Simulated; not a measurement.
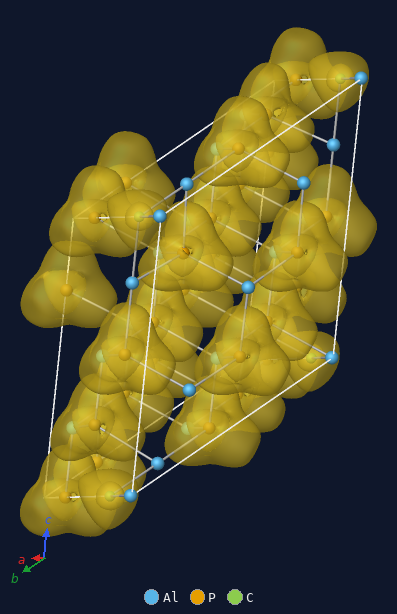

The picture shows: Al₁₆P₁₆C (cell with a defect). Isosurface of the ELF at 0.7 (yellow), seen at an oblique angle. Only the valence region is drawn (cores and ρ < 0.01 e/Å³ removed). Sticks mark near contacts.

The calculation used DFT PBE, scalar-relativistic, plane waves, PAW.

Q: Identify the bonds, lone pairs and shells in this picture.

A: The surface consists of one region on C in which the atom's valence shell and bonds are merged and 16 regions on P in which the atom's valence shell and bonds are merged, counted in one cell of 33 atoms. Regions shared between cells count once. Profiles from the grid: Al–C (2.26 Å): the ELF peaks at about 0.85 in the valence shell of C, 0.8 Å from its nucleus, and is about 0.70 at the midpoint. Al–P (2.38 Å): the ELF peaks at about 0.95 between the atoms.

Run time: the PBE relaxation behind this (33 atoms in its input) took 21 s of wall time on 4 threads of Intel Xeon Platinum 8175M (Skylake/Cascade Lake), with a peak memory of 1.4 GiB. The host was shared, and the program was a development build.
